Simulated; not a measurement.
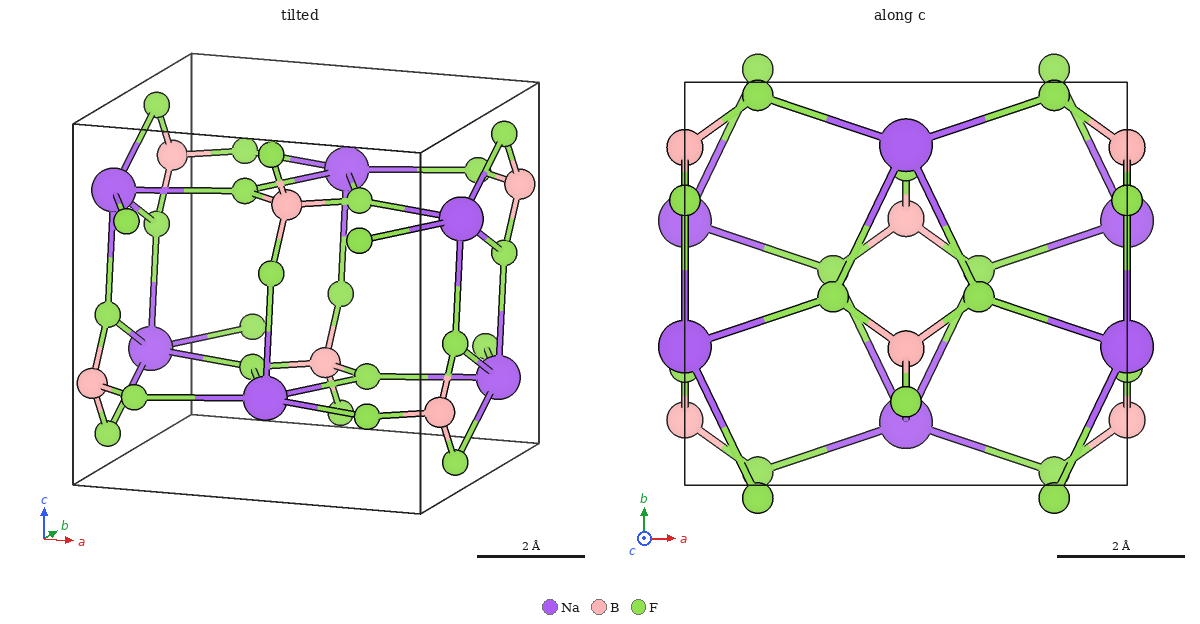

Crystal structure, ball-and-stick style, seen slightly off an axis and along the c axis. The conventional unit cell is outlined; an atom on or near a face, edge or corner is repeated at each equivalent position. Cell: a = 6.96 Å, b = 6.34 Å, c = 6.95 Å, α = 90.00°, β = 90.00°, γ = 90.00°.

Its origin is a structure as deposited in the Crystallography Open Database, scaled to 102.0 % of the listed volume. The structure drawn was relaxed with DFT, PAW plane waves, PBE.

Q: Characterise what is shown.

A: It has the composition NaBF₄. The structure has Cmcm (No. 63) symmetry and a base-centred orthorhombic lattice. Cell content: 4 Na, 4 B, 16 F, that is 4 formula units. Na is linked to eight F at about 2.4 to 2.6 Å. Around each B lie four F in a tetrahedral arrangement at about 1.4 Å. F is coordinated by two Na and one B (about 2.4 to 2.6 Å to Na, 1.4 Å to B). With all bonds counted the structure is a three-dimensional framework. Leaving out the bonds to Na, what remains is separate BF4 groups.

The calculation used DFT, PAW plane waves, PBE, with plane waves to 420 eV, k-points about 0.31 Å⁻¹ apart, Fermi-Dirac smearing of 0.1 eV, no spin polarisation.

Q: Is the electronic structure metallic or gapped?

A: An insulator at this level, with a gap of 7.80 eV on the k-mesh.

Q: How are the electrons shared out in a Bader analysis?

A: Na +0.92 e; B +2.45 e; F -0.84 e.

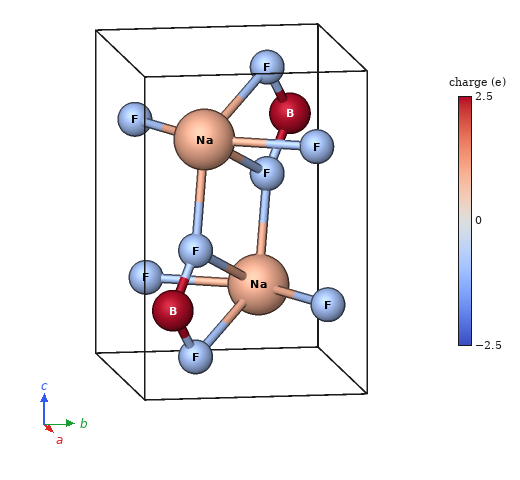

The atoms coloured by those charges. The run's cell of 12 atoms is drawn, so axes and origin can differ from the first picture.

Q: Can this geometry be taken as optimised?

A: Yes. All forces vanish to within 0.01 eV/Å. The pressure is 0.0 GPa, close to zero.

Run time: the run behind this (12 atoms in its input) took 66 s on 2 threads of AMD EPYC 7B13 (Zen 3). Command: `dft run input.yaml --threads 2 --pin off --max-ram 3584MiB --backend cpu --events-out ev --progress --plain --runs-dir out`. The host was shared, so the time is rough. The program was a development build.
